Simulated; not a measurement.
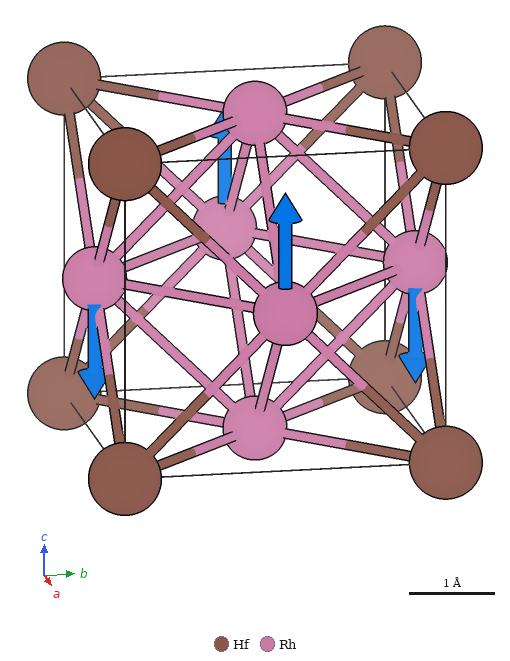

One vibrational mode of crystalline HfRh3 at the zone centre. The blue arrows are the displacements of the atoms (eigenvector over the root of the mass), of arbitrary overall length and sign. Style: ball-and-stick. Shown: the cell of the calculation, slightly off an axis.

Method: DFT LDA, scalar-relativistic, plane waves, PAW.

The input:
```yaml
crystal:
  lattice:
    - [3.8666951044, 0.0, 0.0]
    - [0.0, 3.8666951044, 0.0]
    - [0.0, 0.0, 3.8666951044]
  atoms:
    - { symbol: Hf, position: [0.0, 0.0, 0.0] }
    - { symbol: Rh, position: [0.0, 0.5, 0.5] }
    - { symbol: Rh, position: [0.5, 0.0, 0.5] }
    - { symbol: Rh, position: [0.5, 0.5, 0.0] }
basis:
  ecutwfc: 420
kpoints:
  mp_grid: { grid: [12, 12, 12] }
hamiltonian:
  xc: lda
scf:
  occupations: { method: fermi_dirac, width: 0.15 }
output:
  eigenvalues: true
phonons:
  method: dfpt
  eigenvectors: true
```

Command:
```bash
dft run input.yaml --threads 1 --pin off --max-ram 3072MiB --backend cpu --events-out ev --progress --plain --runs-dir out
```

The frequencies depend somewhat on the k-mesh and the smearing.

Q: What mode is this, and where does it lie in the spectrum?

A: This is the T₂u mode (triply degenerate; one member of the set is drawn) at 182 cm⁻¹, optical level 2 of 3, counted from below, silent by symmetry (neither infrared- nor Raman-active). The Hf atoms stay at rest; atoms of one kind move against one another, with no net shift of their sublattice.

Timing: a run of the LDA phonon calculation behind this took 15 min (wall time) on one thread of Intel Xeon Platinum 8259CL (Skylake/Cascade Lake), with a peak memory of 2.1 GiB. The host was shared, so the time is rough. The program was a development build.
